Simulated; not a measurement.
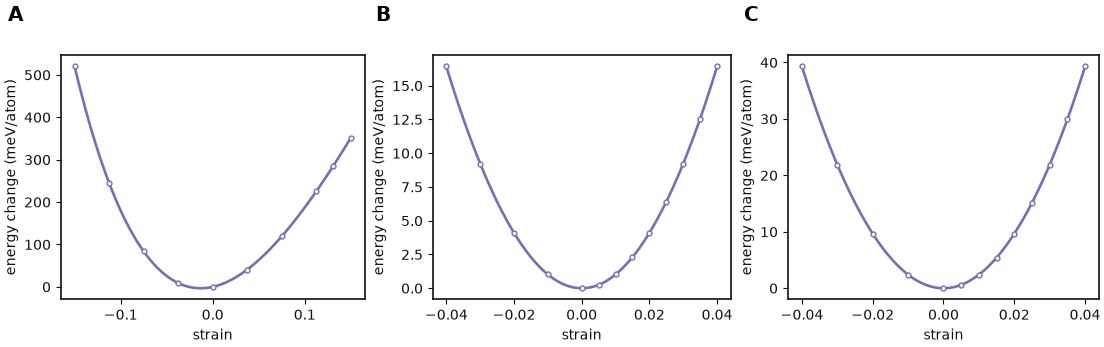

Each panel shows the energy change against strain for one of these solids: MgO₂, R-3m (No. 166), 10.4 Å³/atom, strain pattern [1, 1, 0, 0, 0, 0]; TaO₂, P4_2/mnm (No. 136), 11.6 Å³/atom, strain pattern [0, 0, 0, 0, 0, 1]; TiC, Fm-3m (No. 225), 10.1 Å³/atom, strain pattern [1, -1, 0, 0, 0, 0].

Calculation: homogeneous strain of a crystal along one Voigt pattern with engineering shear, fractional coordinates fixed, by plane-wave density functional theory with PAW datasets, free energies less that of the undisturbed cell, pressure positive in compression; scalar-relativistic. Level: PBEsol, no spin polarisation.

**Which panel belongs to which solid?**

A is MgO₂ (energy change from 0 meV/atom to 520 meV/atom); B is TaO₂ (energy change from 0.00 meV/atom to 16.42 meV/atom); C is TiC (energy change from 0.00 meV/atom to 39.29 meV/atom).

For MgO₂, limits of the calculation: reference crystal is not relaxed.

For TiC, limits of the calculation: reference crystal is not relaxed.

Cost: 28 of the runs behind this (PBEsol single point; inputs of 2 to 6 atoms) took 2.8 to 15 s of wall time each (median 6.5 s), on 1 to 2 threads of various AMD EPYC, Arm Neoverse and Intel Xeon processors. The hosts were shared, so the times are rough. The program was a development build.
